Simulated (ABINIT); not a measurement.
## Phonon calculation of SnS2 (part 3 of 3)

Continued. System: SnS2 (3 atoms in the cell). Method: Kohn-Sham DFT of a periodic cell, LDA, JTH PAW LDA v2.0 sp, no spin polarisation (ABINIT 10.8.3); cutoff 544.23 eV, 6×6×4 k-mesh, fixed occupations. The structure derives from an entry of the Crystallography Open Database.

Geometry of the input (Å; fractional positions):
```
3.6448  0.0000  0.0000
-1.8224  3.1565  0.0000
0.0000  0.0000  5.6853
Sn 0.0000  0.0000  0.0000
S  0.6667  0.3333  0.7414
S  0.3333  0.6667  0.2586
```

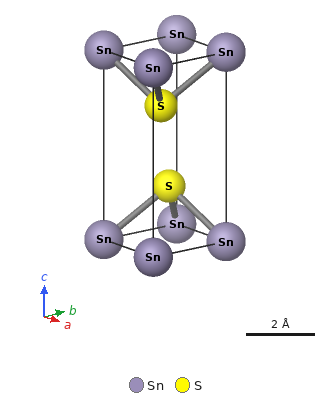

*The structure as given in the input (ball-and-stick view of the cell of the calculation, seen slightly off an axis).*

Output, continued
```
 Initialisation of the first-order wave-functions :
  ireadwf=   0

--- !BeginCycle
iteration_state: {dtset: 3, }
solver: {iscf: 7, nstep: 80, nline: 4, wfoptalg: 10, }
tolerances: {tolvrs: 1.00E-08, }
...

     iter   2DEtotal(Ha)        deltaE(Ha) residm    vres2
-ETOT  1   4.8376010021340     -1.651E+01 4.642E-02 6.080E+03
 ETOT  2   3.4560629531813     -1.382E+00 1.451E-03 3.555E+02
 ETOT  3   3.3904423847802     -6.562E-02 2.681E-04 1.268E+01
 ETOT  4   3.3885494689930     -1.893E-03 1.415E-05 3.206E-01
 ETOT  5   3.3885073173534     -4.215E-05 3.177E-07 9.572E-03
 ETOT  6   3.3885053282320     -1.989E-06 1.519E-08 1.174E-03
 ETOT  7   3.3885049867139     -3.415E-07 1.429E-09 3.433E-05
 ETOT  8   3.3885049726312     -1.408E-08 1.250E-10 2.227E-07
 ETOT  9   3.3885049725082     -1.230E-10 1.288E-11 6.803E-08
 ETOT 10   3.3885049724820     -2.616E-11 7.409E-13 5.643E-10

 At SCF step   10       vres2   =  5.64E-10 < tolvrs=  1.00E-08 =>converged.
-open ddk wf file :runo_DS2_1WF10
-open ddk wf file :runo_DS2_1WF11
-open ddk wf file :runo_DS2_1WF12
================================================================================

 ----iterations are completed or convergence reached----

 Mean square residual over all n,k,spin=   23.163E-15; max=  74.091E-14

 2DEtotal=    0.3388504972E+01 Ha. Also 2DEtotal=    0.922059176026E+02 eV
    (2DErelax=   -1.7959402132E+01 Ha. 2DEnonrelax=    2.1347907105E+01 Ha)
    (  non-var. 2DEtotal :    3.3885057737E+00 Ha)

--------------------------------------------------------------------------------
 Perturbation wavevector (in red.coord.)   0.000000  0.000000  0.000000
 Perturbation : displacement of atom   1   along direction   3
 Found     6 symmetries that leave the perturbation invariant.
 symkpt : the number of k-points, thanks to the symmetries,
 is reduced to    20 .

--------------------------------------------------------------------------------

--------------------------------------------------------------------------------

 Initialisation of the first-order wave-functions :
  ireadwf=   0

--- !BeginCycle
iteration_state: {dtset: 3, }
solver: {iscf: 7, nstep: 80, nline: 4, wfoptalg: 10, }
tolerances: {tolvrs: 1.00E-08, }
...

     iter   2DEtotal(Ha)        deltaE(Ha) residm    vres2
-ETOT  1   140.21785560411      4.319E+01 6.814E-01 1.195E+06
 ETOT  2   32.305276976837     -1.079E+02 4.696E-01 3.081E+04
 ETOT  3   23.538253546773     -8.767E+00 4.327E-02 2.914E+04
 ETOT  4   21.371140755515     -2.167E+00 2.774E-03 2.653E+02
 ETOT  5   21.346194409984     -2.495E-02 9.391E-04 9.842E+01
 ETOT  6   21.328520891425     -1.767E-02 9.645E-05 1.716E+00
 ETOT  7   21.328247381007     -2.735E-04 1.084E-06 1.383E-01
 ETOT  8   21.328232006641     -1.537E-05 2.975E-07 4.774E-02
 ETOT  9   21.328223692666     -8.314E-06 4.197E-08 1.237E-04
 ETOT 10   21.328223678637     -1.403E-08 8.505E-10 9.974E-05
 ETOT 11   21.328223662606     -1.603E-08 6.753E-11 2.638E-06
 ETOT 12   21.328223662073     -5.331E-10 1.471E-12 3.833E-09

 At SCF step   12       vres2   =  3.83E-09 < tolvrs=  1.00E-08 =>converged.
-open ddk wf file :runo_DS2_1WF12
-open ddk wf file :runo_DS2_1WF11
-open ddk wf file :runo_DS2_1WF10
================================================================================

 ----iterations are completed or convergence reached----

 Mean square residual over all n,k,spin=   11.170E-14; max=  14.710E-13

 2DEtotal=    0.2132822366E+02 Ha. Also 2DEtotal=    0.580370532009E+03 eV
    (2DErelax=   -7.5703703219E+01 Ha. 2DEnonrelax=    9.7031926881E+01 Ha)
    (  non-var. 2DEtotal :    2.1328221447E+01 Ha)

--------------------------------------------------------------------------------
 Perturbation wavevector (in red.coord.)   0.000000  0.000000  0.000000
 Perturbation : displacement of atom   2   along direction   1
 The set of symmetries contains only one element for this perturbation.
 symkpt : not enough symmetry to change the number of k points.

--------------------------------------------------------------------------------

--------------------------------------------------------------------------------

 Initialisation of the first-order wave-functions :
  ireadwf=   0

--- !BeginCycle
iteration_state: {dtset: 3, }
solver: {iscf: 7, nstep: 80, nline: 4, wfoptalg: 10, }
tolerances: {tolvrs: 1.00E-08, }
...

     iter   2DEtotal(Ha)        deltaE(Ha) residm    vres2
-ETOT  1   84.337008527937     -1.243E+02 7.536E-01 2.824E+05
 ETOT  2   2.9969690764654     -8.134E+01 5.408E-02 3.540E+03
 ETOT  3   2.2977184020805     -6.993E-01 6.995E-03 3.973E+02
 ETOT  4   2.2165573687492     -8.116E-02 2.842E-04 6.993E+00
 ETOT  5   2.2153937520004     -1.164E-03 3.439E-05 7.461E-01
 ETOT  6   2.2151167808851     -2.770E-04 6.389E-07 8.396E-03
 ETOT  7   2.2151137791514     -3.002E-06 1.166E-07 1.921E-03
 ETOT  8   2.2151134315837     -3.476E-07 1.409E-09 4.351E-05
 ETOT  9   2.2151134164559     -1.513E-08 1.324E-10 7.135E-06
 ETOT 10   2.2151134144220     -2.034E-09 6.041E-12 3.651E-07
 ETOT 11   2.2151134143665     -5.548E-11 1.198E-12 2.593E-08
 ETOT 12   2.2151134143602     -6.310E-12 4.284E-14 5.822E-10

 At SCF step   12       vres2   =  5.82E-10 < tolvrs=  1.00E-08 =>converged.
-open ddk wf file :runo_DS2_1WF10
-open ddk wf file :runo_DS2_1WF11
-open ddk wf file :runo_DS2_1WF12
================================================================================

 ----iterations are completed or convergence reached----

 Mean square residual over all n,k,spin=   31.959E-16; max=  42.842E-15

 2DEtotal=    0.2215113414E+01 Ha. Also 2DEtotal=    0.602763066968E+02 eV
    (2DErelax=   -2.0639504845E+02 Ha. 2DEnonrelax=    2.0861016186E+02 Ha)
    (  non-var. 2DEtotal :    2.2151132648E+00 Ha)

--------------------------------------------------------------------------------
 Perturbation wavevector (in red.coord.)   0.000000  0.000000  0.000000
 Perturbation : displacement of atom   2   along direction   3
 Found     6 symmetries that leave the perturbation invariant.
 symkpt : the number of k-points, thanks to the symmetries,
 is reduced to    20 .

--------------------------------------------------------------------------------

--------------------------------------------------------------------------------

 Initialisation of the first-order wave-functions :
  ireadwf=   0

--- !BeginCycle
iteration_state: {dtset: 3, }
solver: {iscf: 7, nstep: 80, nline: 4, wfoptalg: 10, }
tolerances: {tolvrs: 1.00E-08, }
...

     iter   2DEtotal(Ha)        deltaE(Ha) residm    vres2
-ETOT  1   1199.4394884981      5.704E+02 1.834E+00 1.134E+07
 ETOT  2   38.068633251611     -1.161E+03 9.814E-01 7.756E+04
 ETOT  3   16.687050174179     -2.138E+01 2.454E-02 4.471E+04
 ETOT  4   13.065965934130     -3.621E+00 2.154E-03 2.538E+03
 ETOT  5   12.892247225962     -1.737E-01 4.208E-04 5.579E+01
 ETOT  6   12.887934520657     -4.313E-03 2.468E-05 2.114E+00
 ETOT  7   12.887704317443     -2.302E-04 6.726E-07 1.997E-01
 ETOT  8   12.887675585516     -2.873E-05 1.578E-07 2.569E-02
 ETOT  9   12.887673160092     -2.425E-06 2.005E-08 1.408E-03
 ETOT 10   12.887672889147     -2.709E-07 1.528E-09 1.497E-04
 ETOT 11   12.887672868472     -2.067E-08 2.820E-11 9.146E-06
 ETOT 12   12.887672867335     -1.137E-09 4.819E-12 1.609E-07
 ETOT 13   12.887672867301     -3.365E-11 8.160E-14 1.578E-08
 ETOT 14   12.887672867298     -3.183E-12 9.676E-15 1.262E-10

 At SCF step   14       vres2   =  1.26E-10 < tolvrs=  1.00E-08 =>converged.
-open ddk wf file :runo_DS2_1WF12
-open ddk wf file :runo_DS2_1WF11
-open ddk wf file :runo_DS2_1WF10
================================================================================

 ----iterations are completed or convergence reached----

 Mean square residual over all n,k,spin=   61.978E-17; max=  96.755E-16

 2DEtotal=    0.1288767287E+02 Ha. Also 2DEtotal=    0.350691444204E+03 eV
    (2DErelax=   -6.1614106371E+02 Ha. 2DEnonrelax=    6.2902873658E+02 Ha)
    (  non-var. 2DEtotal :    1.2887671934E+01 Ha)

--------------------------------------------------------------------------------
 Perturbation wavevector (in red.coord.)   0.000000  0.000000  0.000000
 Perturbation : homogeneous electric field along direction   1
 The set of symmetries contains only one element for this perturbation.
 symkpt : not enough symmetry to change the number of k points.

--------------------------------------------------------------------------------

--------------------------------------------------------------------------------

 Initialisation of the first-order wave-functions :
  ireadwf=   0

--- !BeginCycle
iteration_state: {dtset: 3, }
solver: {iscf: 7, nstep: 80, nline: 4, wfoptalg: 10, }
tolerances: {tolvrs: 1.00E-08, }
...

     iter   2DEtotal(Ha)        deltaE(Ha) residm    vres2
-ETOT  1  -316.66360410561     -3.167E+02 1.266E+01 8.695E+04
 ETOT  2  -349.43405119602     -3.277E+01 6.734E-01 1.078E+03
 ETOT  3  -349.96231525831     -5.283E-01 4.069E-02 1.286E+02
 ETOT  4  -350.00407881863     -4.176E-02 1.599E-03 3.080E+00
 ETOT  5  -350.00521052503     -1.132E-03 2.116E-04 5.057E-01
 ETOT  6  -350.00532723159     -1.167E-04 6.483E-06 1.996E-02
 ETOT  7  -350.00533187963     -4.648E-06 1.008E-06 1.361E-03
 ETOT  8  -350.00533220555     -3.259E-07 2.144E-08 2.065E-05
 ETOT  9  -350.00533221534     -9.785E-09 3.500E-09 7.285E-06
 ETOT 10  -350.00533221754     -2.199E-09 1.230E-10 1.324E-07
 ETOT 11  -350.00533221762     -8.572E-11 2.662E-11 1.380E-08
 ETOT 12  -350.00533221762      2.274E-13 5.078E-13 2.112E-10

 At SCF step   12       vres2   =  2.11E-10 < tolvrs=  1.00E-08 =>converged.
-open ddk wf file :runo_DS2_1WF10
-open ddk wf file :runo_DS2_1WF11
-open ddk wf file :runo_DS2_1WF12
================================================================================

 ----iterations are completed or convergence reached----

 Mean square residual over all n,k,spin=   31.551E-16; max=  50.776E-14

 2DEtotal=   -0.3500053322E+03 Ha. Also 2DEtotal=   -0.952413028313E+04 eV
    (  non-var. 2DEtotal :   -3.5000533048E+02 Ha)

--------------------------------------------------------------------------------
 Perturbation wavevector (in red.coord.)   0.000000  0.000000  0.000000
 Perturbation : homogeneous electric field along direction   3
 The set of symmetries contains only one element for this perturbation.
 symkpt : not enough symmetry to change the number of k points.

--------------------------------------------------------------------------------

--------------------------------------------------------------------------------

 Initialisation of the first-order wave-functions :
  ireadwf=   0

--- !BeginCycle
iteration_state: {dtset: 3, }
solver: {iscf: 7, nstep: 80, nline: 4, wfoptalg: 10, }
tolerances: {tolvrs: 1.00E-08, }
...

     iter   2DEtotal(Ha)        deltaE(Ha) residm    vres2
-ETOT  1  -12.603925326124     -1.260E+01 3.954E+00 5.094E+05
 ETOT  2  -73.037657761206     -6.043E+01 3.557E-01 4.365E+04
 ETOT  3  -83.490238460307     -1.045E+01 2.785E-02 3.380E+03
 ETOT  4  -83.682273796823     -1.920E-01 6.454E-04 6.197E+02
 ETOT  5  -83.750565714052     -6.829E-02 3.504E-04 2.652E+01
 ETOT  6  -83.754661861269     -4.096E-03 2.869E-05 5.027E+00
 ETOT  7  -83.755599302887     -9.374E-04 3.281E-06 1.686E-01
 ETOT  8  -83.755629774859     -3.047E-05 6.658E-08 6.034E-04
 ETOT  9  -83.755629869271     -9.441E-08 5.354E-09 3.188E-04
 ETOT 10  -83.755629932966     -6.369E-08 2.568E-10 1.159E-05
 ETOT 11  -83.755629935367     -2.401E-09 2.308E-11 3.255E-07
 ETOT 12  -83.755629935406     -3.882E-11 6.230E-13 1.004E-07
 ETOT 13  -83.755629935423     -1.670E-11 2.484E-14 2.229E-09

 At SCF step   13       vres2   =  2.23E-09 < tolvrs=  1.00E-08 =>converged.
-open ddk wf file :runo_DS2_1WF12
-open ddk wf file :runo_DS2_1WF11
-open ddk wf file :runo_DS2_1WF10
================================================================================

 ----iterations are completed or convergence reached----

 Mean square residual over all n,k,spin=   21.090E-16; max=  24.840E-15

 2DEtotal=   -0.8375562994E+02 Ha. Also 2DEtotal=   -0.227910679645E+04 eV
    (  non-var. 2DEtotal :   -8.3755631185E+01 Ha)
================================================================================

 ---- first-order wavefunction calculations are completed ----

 ==> Compute Derivative Database <==
 The violation of the charge neutrality conditions
 by the effective charges is as follows :
    atom        electric field
 displacement     direction
       1               1       -0.231305        0.000000
       1               2        0.000000        0.000000
       1               3        0.000000        0.000000
       2               1        0.000000        0.000000
       2               2       -0.231305        0.000000
       2               3        0.000000        0.000000
       3               1       -0.000000        0.000000
       3               2       -0.000000        0.000000
       3               3        0.010001        0.000000

 Effective charge tensors after
 imposition of the charge neutrality (if requested by user),
 and eventual restriction to some part :
   atom    displacement
         1         1    5.051324E+00    1.976173E-11   -7.337955E-10
         1         2    6.622881E-10    5.051324E+00   -1.047230E-09
         1         3   -1.237375E-09   -2.244150E-09    2.211660E+00
         2         1   -2.525662E+00    4.487311E-10    1.700177E-10
         2         2    1.393258E-10   -2.525662E+00   -1.527366E-10
         2         3    9.956049E-10    4.837632E-10   -1.105830E+00
         3         1   -2.525662E+00   -4.684928E-10    5.637778E-10
         3         2   -8.016139E-10   -2.525662E+00    1.199966E-09
         3         3    2.417698E-10    1.760387E-09   -1.105830E+00
 Now, the imaginary part of the dynamical matrix is zeroed

  Dynamical matrix, in cartesian coordinates,
   if specified in the inputs, asr has been imposed
     j1       j2             matrix element
  dir pert dir pert     real part    imaginary part

   1    1   1    1         0.0717267255         0.0000000000
   1    1   1    2        -0.0358633628         0.0000000000
   1    1   1    3        -0.0358633628         0.0000000000

   2    1   2    1         0.0717267265         0.0000000000
   2    1   2    2        -0.0358633633         0.0000000000
   2    1   2    3        -0.0358633633         0.0000000000

   3    1   3    1         0.1848701224         0.0000000000
   3    1   3    2        -0.0924350612         0.0000000000
   3    1   3    3        -0.0924350612         0.0000000000

   1    2   1    1        -0.0358634051         0.0000000000
   1    2   1    2         0.0467701183         0.0000000000
   1    2   1    3        -0.0109067132         0.0000000000

   2    2   2    1        -0.0358634056         0.0000000000
   2    2   2    2         0.0467701191         0.0000000000
   2    2   2    3        -0.0109067135         0.0000000000

   3    2   3    1        -0.0924350852         0.0000000000
   3    2   3    2         0.1047428726         0.0000000000
   3    2   3    3        -0.0123077874         0.0000000000

   1    3   1    1        -0.0358634051         0.0000000000
   1    3   1    2        -0.0109067132         0.0000000000
   1    3   1    3         0.0467701183         0.0000000000

   2    3   2    1        -0.0358634056         0.0000000000
   2    3   2    2        -0.0109067135         0.0000000000
   2    3   2    3         0.0467701191         0.0000000000

   3    3   3    1        -0.0924350852         0.0000000000
   3    3   3    2        -0.0123077874         0.0000000000
   3    3   3    3         0.1047428726         0.0000000000

  Dielectric tensor, in cartesian coordinates,
     j1       j2             matrix element
  dir pert dir pert     real part    imaginary part

   1    5   1    5         9.9805195046        -0.0000000000

   2    5   2    5         9.9805195337        -0.0000000000

   3    5   3    5         7.9716739544        -0.0000000000

  Effective charges, in cartesian coordinates,
  (from electric field response)
   if specified in the inputs, charge neutrality has been imposed
     j1       j2             matrix element
  dir pert dir pert     real part    imaginary part

   1    1   1    5         5.0513237861         0.0000000000
   1    2   1    5        -2.5256618864         0.0000000000
   1    3   1    5        -2.5256618928         0.0000000000

   2    1   2    5         5.0513237844         0.0000000000
   2    2   2    5        -2.5256618871         0.0000000000
   2    3   2    5        -2.5256618904         0.0000000000

   3    1   3    5         2.2116601306         0.0000000000
   3    2   3    5        -1.1058300663         0.0000000000
   3    3   3    5        -1.1058300646         0.0000000000

  Effective charges, in cartesian coordinates,
  (from phonon response)
   if specified in the inputs, charge neutrality has been imposed
     j1       j2             matrix element
  dir pert dir pert     real part    imaginary part

   1    5   1    1         5.0513238743         0.0000000000

   2    5   2    1         5.0513238726         0.0000000000

   3    5   3    1         2.2116604856         0.0000000000

   1    5   1    2        -2.5256619305         0.0000000000

   2    5   2    2        -2.5256619312         0.0000000000

   3    5   3    2        -1.1058302438         0.0000000000

   1    5   1    3        -2.5256619369         0.0000000000

   2    5   2    3        -2.5256619345         0.0000000000

   3    5   3    3        -1.1058302421         0.0000000000

  Warning: The rigid-atom proper piezoelectric tensor
  from  electric field response requires nsym=1

  Phonon wavevector (reduced coordinates) :  0.00000  0.00000  0.00000
 Phonon energies in Hartree :
   0.000000E+00  0.000000E+00  0.000000E+00  9.721148E-04  9.721148E-04
   9.933407E-04  9.933408E-04  1.415091E-03  1.560667E-03
 Phonon frequencies in cm-1    :
   0.000000E+00  0.000000E+00  0.000000E+00  2.133545E+02  2.133545E+02
   2.180131E+02  2.180131E+02  3.105767E+02  3.425268E+02

  Phonon at Gamma, with non-analyticity in the
  direction (cartesian coordinates)  1.00000  0.00000  0.00000
 Phonon energies in Hartree :
   0.000000E+00  0.000000E+00  0.000000E+00  9.721148E-04  9.933407E-04
   9.933408E-04  1.379832E-03  1.415091E-03  1.560667E-03
 Phonon frequencies in cm-1    :
   0.000000E+00  0.000000E+00  0.000000E+00  2.133545E+02  2.180131E+02
   2.180131E+02  3.028380E+02  3.105767E+02  3.425268E+02

  Phonon at Gamma, with non-analyticity in the
  direction (cartesian coordinates)  0.00000  1.00000  0.00000
 Phonon energies in Hartree :
   0.000000E+00  0.000000E+00  0.000000E+00  9.721148E-04  9.933407E-04
   9.933408E-04  1.379832E-03  1.415091E-03  1.560667E-03
 Phonon frequencies in cm-1    :
   0.000000E+00  0.000000E+00  0.000000E+00  2.133545E+02  2.180131E+02
   2.180131E+02  3.028380E+02  3.105767E+02  3.425268E+02

  Phonon at Gamma, with non-analyticity in the
  direction (cartesian coordinates)  0.00000  0.00000  1.00000
 Phonon energies in Hartree :
   0.000000E+00  0.000000E+00  0.000000E+00  9.721148E-04  9.721148E-04
   9.933407E-04  9.933408E-04  1.415091E-03  1.632738E-03
 Phonon frequencies in cm-1    :
   0.000000E+00  0.000000E+00  0.000000E+00  2.133545E+02  2.133545E+02
   2.180131E+02  2.180131E+02  3.105767E+02  3.583446E+02

== END DATASET(S) ==============================================================
================================================================================

 -outvars: echo values of variables after computation  --------
            acell      1.8897261259E+00  1.8897261259E+00  1.8897261259E+00 Bohr
           etotal1    -2.4455105689E+01
           etotal2    -5.8080399280E+00
           etotal3    -8.3755629935E+01
            fcart1     1.5011882637E-26  4.8150636167E-27 -4.5175090520E-21
                      -5.5043569667E-26 -7.6078004855E-26  7.7325716559E-05
                       4.0031687031E-26  7.1262941238E-26 -7.7325716559E-05
            fcart3     0.0000000000E+00  0.0000000000E+00  0.0000000000E+00
                       0.0000000000E+00  0.0000000000E+00  0.0000000000E+00
                       0.0000000000E+00  0.0000000000E+00  0.0000000000E+00
            rprim      3.6448220700E+00  0.0000000000E+00  0.0000000000E+00
                      -1.8224110400E+00  3.1565085100E+00  0.0000000000E+00
                       0.0000000000E+00  0.0000000000E+00  5.6853222900E+00
           strten1    -1.0402335935E-06 -1.0402421932E-06 -5.4333782811E-08
                       0.0000000000E+00  0.0000000000E+00  4.2107200264E-12
           strten3     0.0000000000E+00  0.0000000000E+00  0.0000000000E+00
                       0.0000000000E+00  0.0000000000E+00  0.0000000000E+00
           xangst      0.0000000000E+00  0.0000000000E+00  0.0000000000E+00
                       1.8224110333E+00  1.0521695033E+00  4.2153639620E+00
                      -3.3333333708E-09  2.1043390067E+00  1.4699583280E+00
             xred      0.0000000000E+00  0.0000000000E+00  0.0000000000E+00
                       6.6666666667E-01  3.3333333333E-01  7.4144679000E-01
                       3.3333333333E-01  6.6666666667E-01  2.5855321000E-01
 Calculation completed.
```
